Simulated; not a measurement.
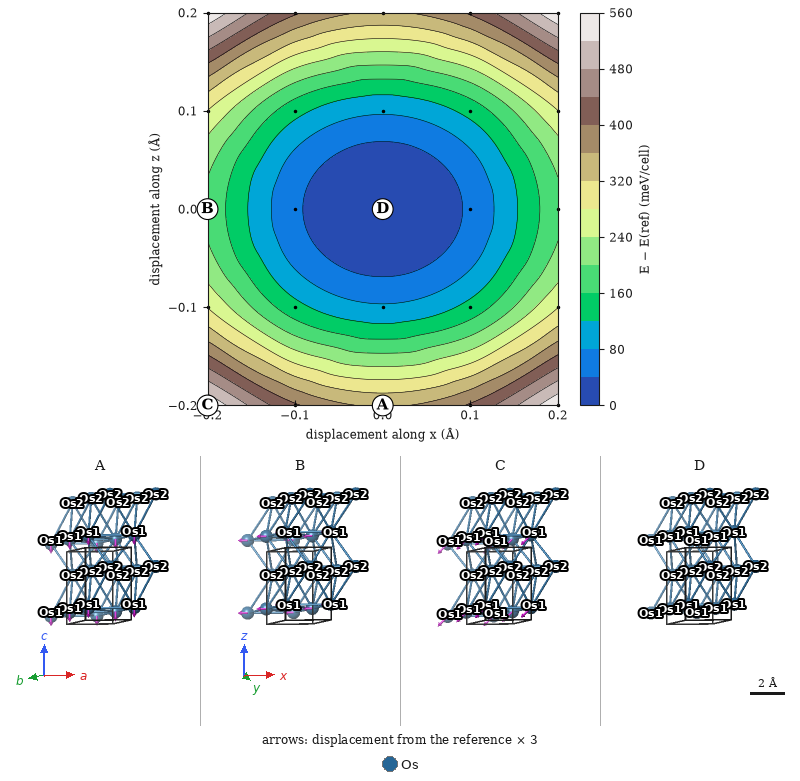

Crystalline Os (P6_3/mmc): Os1 (one in each cell of 2 atoms) is moved over the plane of the Cartesian directions x and z, all else fixed. The map is interpolated between the computed points (dots). The lettered frames are marked on it. The picture is a ball-and-stick view of the cell of the calculation, repeated 2 × 3 × 2 with one cell outlined, seen nearly along the normal of the scanned plane. Purple arrows: displacements from the reference.

All numbers below come from DFT PBEsol, scalar-relativistic, plane waves, PAW. (plane-wave cutoff 420 eV; k-point mesh 18 × 18 × 12; occupations gaussian; smearing width 0.15 eV; no spin polarisation). Energies (free energies at the smearing named) are counted from the cell as listed in its source, which wasn't relaxed.

Q: Where is the lowest point of the map, and what else does it tell?

A: In pairs of (displacement along x (Å); displacement along z (Å)): the lowest computed point lies at (0.00, 0.00) (0 meV/cell), the highest at (−0.20, −0.20), (−0.20, 0.20), (0.20, 0.20), (0.20, −0.20) (554 meV/cell).  Over the ranges scanned the energy rises more along the second axis, the displacement along z. The frames lie at A (0.00, −0.20): 355 meV/cell, B (−0.20, 0.00): 191 meV/cell, C (−0.20, −0.20): 554 meV/cell, D (0.00, 0.00): 0 meV/cell.

Time and hardware: 9 of the runs behind this (PBEsol single point; inputs of 2 atoms) needed 5.9 to 66 s of wall time each (median 27 s), on one thread of Arm Neoverse V1. Launch command: `dft run input.yaml --threads 1 --pin off --max-ram 2560MiB --backend cpu --events-out ev --progress --plain --runs-dir out`. The hosts were shared, and the program was a development build.
